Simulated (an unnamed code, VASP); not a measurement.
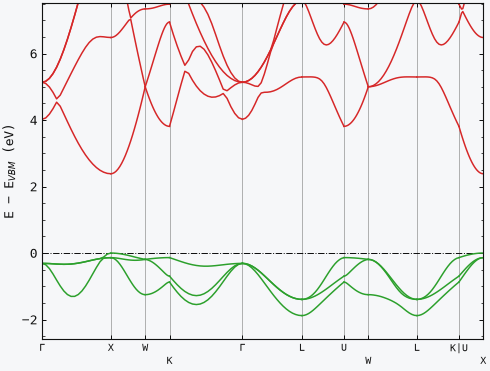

Band structure. Energies are counted from the top of the valence band.

**Which of these calculations gave it?**
A. rocksalt LiF, space group Fm-3m (No. 225), 2 atoms in the primitive cell (cubic a = 3.974 Å); r2SCAN
B. rutile-type SiO₂, space group P4_2/mnm (No. 136), 6 atoms in the cell (a = 4.233 Å, c = 2.693 Å (tetragonal axes)); LDA
C. rocksalt AgCl, space group Fm-3m, 2 atoms in the primitive cell (cubic a = 5.470 Å); PBEsol
D. rocksalt BaO, space group Fm-3m (No. 225), 2 atoms in the primitive cell (cubic a = 5.582 Å); r2SCAN

D. The material is gapped. The gap along this path is 2.38 eV and direct: both edges lie at X. The top valence level at X is a single band, not degenerate (spin aside). The next level lies only 0.14 eV lower. The top valence band spans 1.4 eV and the lowest conduction band 3.1 eV. A face-centred cubic lattice: the path Γ–X–W–K–Γ–L–U–W–L–K|U–X runs through the special points of its Brillouin zone.

Level of theory: r2SCAN, VASP PAW PBE potentials, release 64 (Ba_sv, O), no spin polarisation, no spin-orbit coupling, 8×8×8 k mesh, 520 eV cutoff, Gaussian smearing of 0.02 eV; code VASP 6.6.1.

The PAW data sets were made with another functional. Spin-orbit coupling is left out, which matters for Ba. LDA, GGA and most meta-GGA functionals understate gaps.

Wall times: LDA band structure in the unnamed code (6 atoms), 14 s on 4 threads. They ran on various AMD EPYC and Intel Xeon processors. Each time covers all that its run computed. The hosts were shared with other jobs. One program was a development build of the unnamed code.
